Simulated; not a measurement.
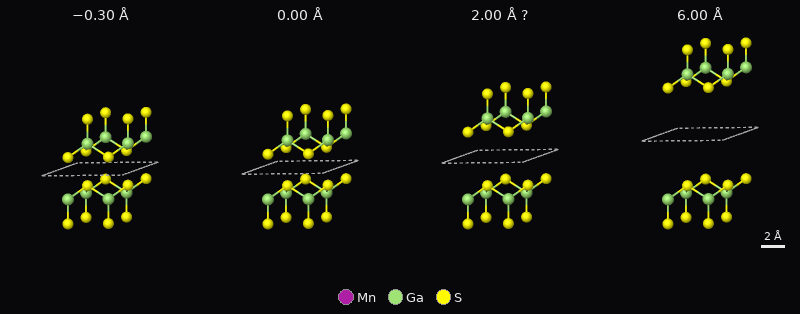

A scan of crystalline Mn2Ga2S5 (P-3m1): the crystal is pulled apart rigidly along the normal of the (0 0 1) plane of the conventional cell, at a cut between a plane of S below and one of S above, 3.06 Å apart. One cut stands in each cell, which starts 15.0 Å high; nothing is relaxed, and the dashed outline marks the cut. The picture is a ball-and-stick view of the layers on both sides of the cut, seen from the side, nearly along the cut plane.

Method: DFT PBE+D3(BJ), scalar-relativistic, plane waves, PAW. (plane-wave cutoff 420 eV; k-point mesh 12 × 12 × 3; occupations gaussian; smearing width 0.15 eV; collinear spin). Energies (free energies at the smearing named) are counted from the relaxed crystal.

```json
{"opening (Å)": "−0.30", "ΔE per area (J/m²)": "0.038"}
{"opening (Å)": "0.00", "ΔE per area (J/m²)": "0.000"}
{"opening (Å)": "0.50", "ΔE per area (J/m²)": "0.047"}
{"opening (Å)": "1.00", "ΔE per area (J/m²)": "0.118"}
{"opening (Å)": "2.00", "ΔE per area (J/m²)": "?"}
{"opening (Å)": "3.00", "ΔE per area (J/m²)": "0.267"}
{"opening (Å)": "6.00", "ΔE per area (J/m²)": "0.313"}
```

Q: One row is withheld. What is its energy?

A: A straight line between the two neighbours gives 0.193 J/m². A cubic through the four nearest rows (0.50, 1.00, 3.00, 6.00) gives, with Lagrange weights, (−0.5818)(0.047) + (1.2000)(0.118) + (0.4000)(0.267) + (−0.0182)(0.313) = 0.215 J/m². The calculation gives 0.218 J/m², so the cubic is 0.003 J/m² too low and the straight line 0.025 J/m² too low, as the curve bends downwards here.

The whole profile:

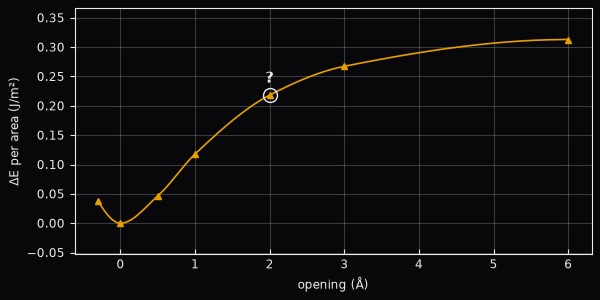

Time and hardware: 7 of the runs behind this (PBE+D3(BJ) single point; inputs of 9 atoms) took 62 s to 1.7 min of wall time each (median 69 s), on 2 threads of Arm Neoverse V1. Launch command: `dft run input.yaml --threads 2 --pin off --max-ram 5120MiB --backend cpu --events-out ev --progress --plain --runs-dir out`. The hosts were shared, so the times are rough. The program was a development build.
